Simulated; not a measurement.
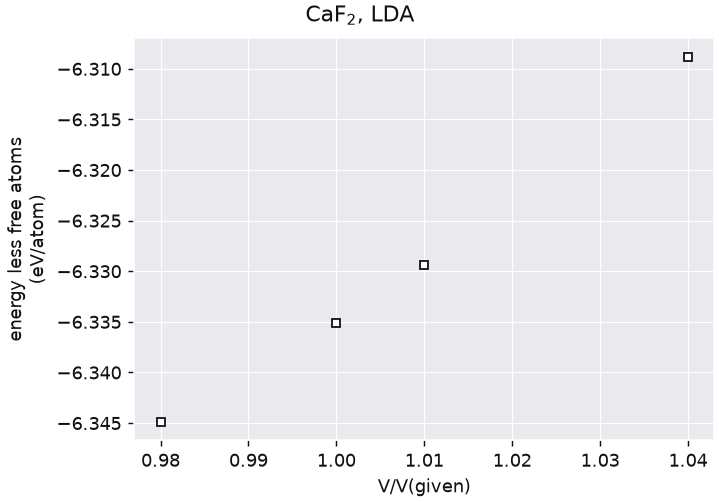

The plot gives the computed energy less free atoms against V/V(given) for CaF₂, space group Fm-3m (No. 225).

Structure:
```
CELL_PARAMETERS angstrom
0.00000 2.73125 2.73125
2.73125 0.00000 2.73125
2.73125 2.73125 0.00000
ATOMIC_POSITIONS crystal
Ca 0.00000 0.00000 0.00000
F 0.25000 0.25000 0.25000
F 0.75000 0.75000 0.75000
```

Computed with an electronic-structure code: periodic Kohn-Sham DFT of a crystal at fixed atoms, scaled to the stated factor times the given cell; pressure positive in compression, energy less spherical unpolarised free atoms. Level: LDA.

| setting | value |
| --- | --- |
| method | all-electron LAPW |
| relativity | scalar |
| k mesh | 10×10×10 |
| occupations | Fermi–Dirac |
| smearing width | 0.03 eV |
| basis error target | 0.5 (meV/atom) |
| nucleus | Gaussian |

V(given) is 13.58 Å³/atom.

From this curve and the settings, what does the calculation give for the pressure at the same points?

The pressure falls from −4.963 GPa at V/V(given) 0.98 to −8.968 GPa at 1.04.

```json
{"V/V(given)": "0.98", "pressure (GPa)": "-4.963"}
{"V/V(given)": "1.00", "pressure (GPa)": "-6.463"}
{"V/V(given)": "1.01", "pressure (GPa)": "-7.147"}
{"V/V(given)": "1.04", "pressure (GPa)": "-8.968"}
```

Note: the volumes run don't bracket the minimum of the energy, so any equilibrium value is extrapolated.

Run times: 4 timed runs behind this (inputs of 3 atoms) took 14 to 19 s of wall time each, on one thread of Arm Neoverse V2. Launch command: `dft run input.yaml --threads 1 --pin off --max-ram 4096MiB --backend cpu --events-out ev --progress --plain --runs-dir out`. The hosts were shared with other jobs. The program was a development build.
